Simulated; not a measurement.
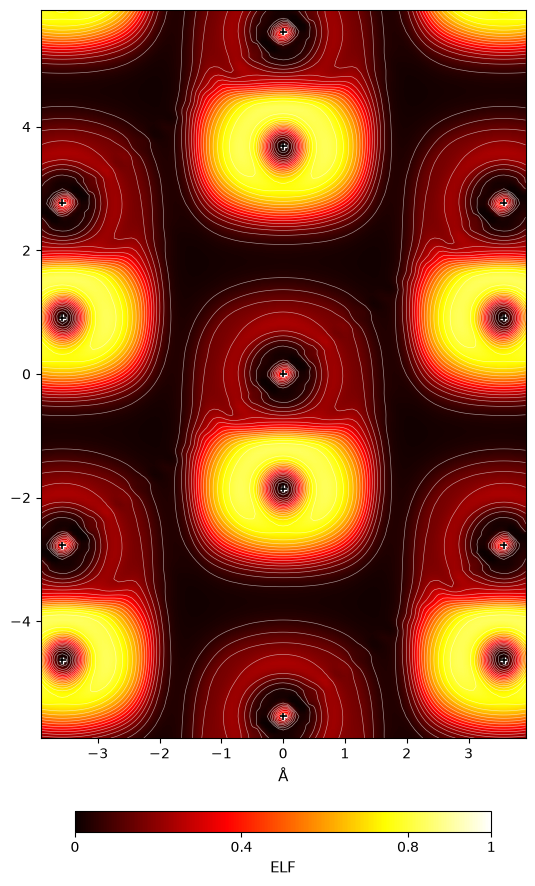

The ELF on a plane through atoms (crosses mark nuclei in the plane).

Method: DFT PBE, scalar-relativistic, plane waves, PAW.

Candidates:
A. Ta, a = 4.20 Å, b = 4.20 Å, c = 4.20 Å, α = 90.00°, β = 90.00°, γ = 90.00°. Space group Fm-3m; changed on purpose from its base cell (volume × 0.98, shape and atoms relaxed); computed pressure about 4 GPa in this cell; computed without spin polarisation.
B. GaN, a = 3.24 Å, b = 7.14 Å, c = 5.54 Å, α = 90.00°, β = 90.00°, γ = 90.00°. Space group Fmm2; a cell that goes back to a database of computed crystals (as listed there, or changed since), not necessarily the ambient phase.
C. TiO₂, a = 3.82 Å, b = 3.82 Å, c = 9.88 Å, α = 90.00°, β = 90.00°, γ = 90.00°. Space group I4₁/amd; a structure from a database of computed crystals, not necessarily the ambient phase; changed on purpose from its base cell (volume × 1.03, shape and atoms relaxed); computed pressure about −5 GPa in this cell; computed without spin polarisation.

Q: Which system is this?

A: Candidate B: GaN on the (100) plane of the conventional cell, which holds Ga and N. Ga–N (1.86 Å): the ELF peaks at about 0.85 in the valence shell of N, 0.7 Å from its nucleus, and is about 0.50 at the midpoint.

Wall times: PBE single point, 5.4 s on one thread of Intel Xeon Platinum 8175M (Skylake/Cascade Lake); PBE cell relaxation (2 atoms), 21 s on one thread of Intel Xeon 6975P-C (Granite Rapids); PBE fixed-volume relaxation (6 atoms), 1.7 min on one thread of Intel Xeon Platinum 8175M (Skylake/Cascade Lake). This isn't a like-for-like benchmark. The hosts were shared with other jobs. The program was a development build.
